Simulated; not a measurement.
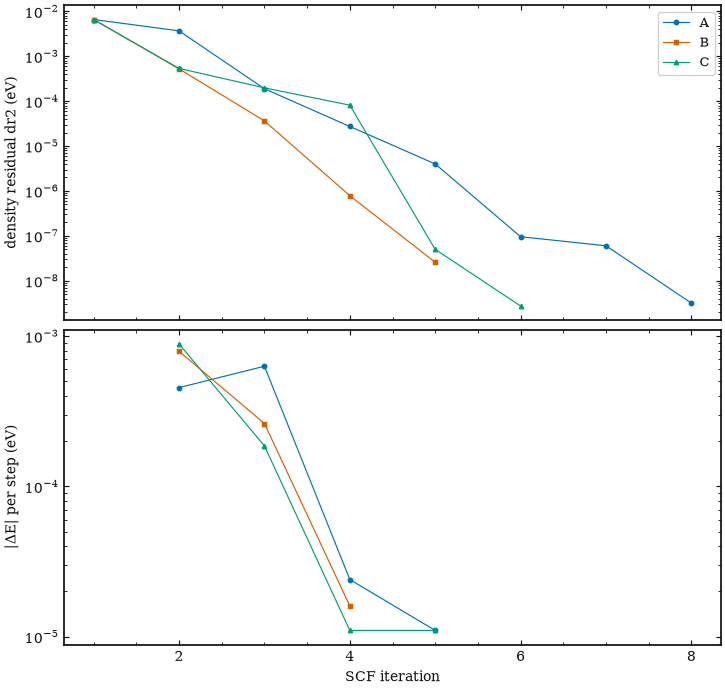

Several SCF runs on one cell, each with SCF settings of its own.
- system: TaP (I4_1/amd, 4 atoms in the cell)
- method: DFT, PBE, PAW, plane waves, scalar-relativistic; cutoff 420 eV, 6×6×8 k-mesh, Fermi–Dirac smearing of 0.1 eV
All start from atomic densities corrected by a trained network.
Iteration limit: 30.

A: Broyden, beta 0.3, preconditioner kerker_dos
B: Broyden, beta 0.7, preconditioner ldos
C: Broyden, beta 0.7, history 8, no preconditioner

Question: How did each run end?

Answer: Run B converged in 5 iterations. Run C converged in 6 iterations. Run A converged in 8 iterations.

The converged runs agree in energy within 1 meV per atom.

Timing: 3 timed runs behind this (inputs of 4 atoms) took 3.6 to 4.8 s of wall time each, on 2 threads of Arm Neoverse V2. The hosts were shared, so the times are rough. The program was a development build.
